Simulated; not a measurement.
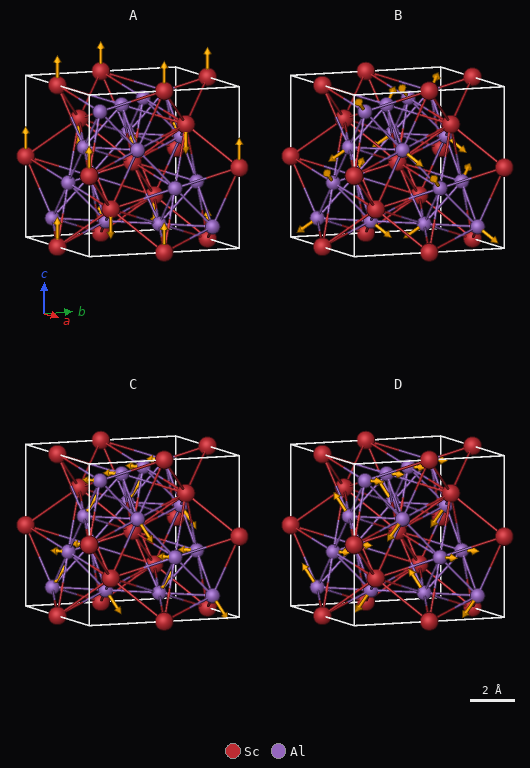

Four optical modes of a crystal of ScAl₂ at the zone centre, in no order (one member of each degenerate set). The orange arrows are the displacements of the atoms (eigenvector over the root of the mass), of arbitrary overall length and sign. The picture is a ball-and-stick view of the conventional cell (4 times the calculation's cell), seen slightly off an axis. Lengths and directions refer to the drawn axes.

Method: DFT LDA, scalar-relativistic, plane waves, PAW. Settings: plane-wave cutoff 420 eV; k-point mesh 8 × 8 × 8; occupations fermi dirac; smearing width 0.15 eV; no spin polarisation.

The frequencies depend somewhat on the k-mesh and the smearing.

**Order them from the lowest to the highest frequency (imaginary ones first).**

D (160 cm⁻¹), A (197 cm⁻¹), C (359 cm⁻¹), B (482 cm⁻¹). D, T₂u: The Sc atoms stay at rest; atoms of one kind move against one another, with no net shift of their sublattice. A, T₂g: The Al atoms stay at rest; all motion is along c; atoms of one kind move against one another, with no net shift of their sublattice. C, T₁u: The Sc atoms hardly move. B, A₂u: The Sc atoms stay at rest; atoms of one kind move against one another, with no net shift of their sublattice. The crystal is metallic in this run.

The LDA phonon run behind this took 68 s (wall time) on 2 threads of Intel Xeon Platinum 8259CL (Skylake/Cascade Lake), with a peak memory of 1.6 GiB. The command was `dft run input.yaml --threads 2 --pin off --max-ram 6144MiB --backend cpu --events-out ev --progress --plain --runs-dir out`. The host was shared, and the program was a development build.
